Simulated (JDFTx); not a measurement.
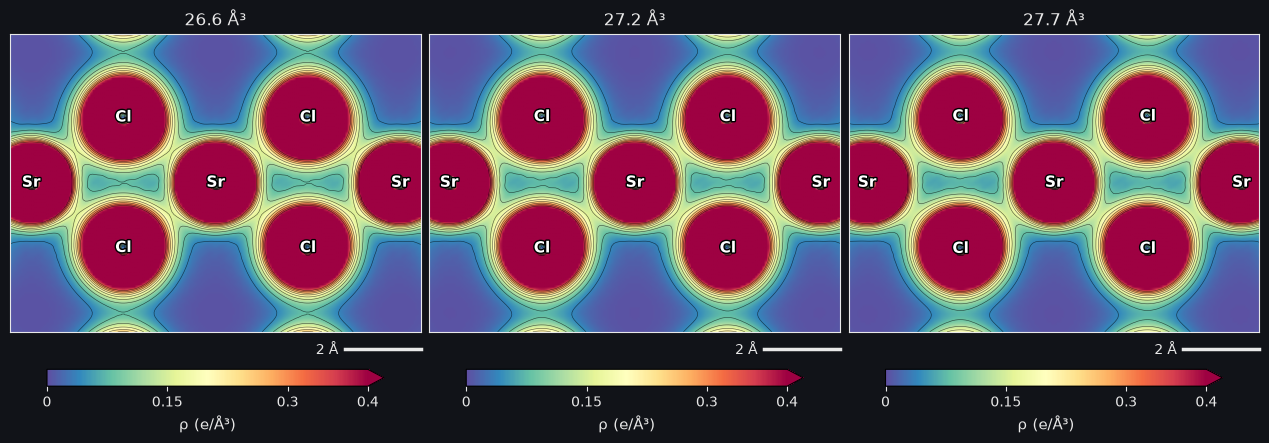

SrCl2. The valence charge density (pseudo) of cells scaled evenly to different volumes (given per atom above each panel), on the (101̄) plane of each (indices in the axes of the cell below), at one length scale and on one colour scale.

These are results of Kohn-Sham DFT of a periodic cell, PBEsol, PseudoDojo-SR-PBEsol-0.4.1-standard (JDFTx 1.7.0 (patched build)), not measurements.

In a pseudopotential calculation such maps are meaningful between the atoms, not at the nuclei.

The largest cell:

```cif
data_structure
_symmetry_space_group_name_H-M 'P 1'
_symmetry_Int_Tables_number 1
_cell_length_a 5.0300
_cell_length_b 5.0300
_cell_length_c 5.0300
_cell_angle_alpha 60.000
_cell_angle_beta 60.000
_cell_angle_gamma 60.000
_cell_volume 89.99
loop_
_atom_site_label
_atom_site_type_symbol
_atom_site_fract_x
_atom_site_fract_y
_atom_site_fract_z
_atom_site_occupancy
Sr1 Sr 0.00000 0.00000 0.00000 1
Cl1 Cl 0.75000 0.75000 0.75000 1
Cl2 Cl 0.25000 0.25000 0.25000 1
```

| volume (Å³/atom) | Sr–Cl contact in the plane (Å) | ρ at its midpoint (e/Å³) | pressure (GPa) | gap on the mesh (eV) | 
| --- | --- | --- | --- | --- |
| 26.60 | 2.959 | 0.161 | 1.3 | 5.41 | 
| 27.17 | 2.980 | 0.154 | 0.4 | 5.33 | 
| 27.73 | 3.001 | 0.148 | −0.4 | 5.25 | 
| 28.30 | 3.021 | ? | ? | ? | 
| 30.00 | 3.080 | 0.128 | −2.8 | 4.96 | 

Q: What values belong in the row with question marks?

A: Over the known rows ln ρ falls by 1.88 per Å of Sr–Cl distance (a least-squares line), which gives 0.143 e/Å³ at 3.021 Å; the calculation gives 0.143 e/Å³. For the pressure, a straight line in volume between the neighbouring rows gives −1.0 GPa; the calculation gives −1.1. For the gap on the mesh, a straight line in volume between the neighbouring rows gives 5.18 eV; the calculation gives 5.18.

Run times: 5 timed runs behind this (PBEsol equation of state; inputs of 3 atoms) took 76 s to 1.8 min of wall time each (median 1.7 min), on one thread of Intel Xeon Platinum 8375C (Ice Lake). Launch command: `jdftx -c 1 -i SrCl2.in -o SrCl2.out`. The hosts were shared with other jobs.
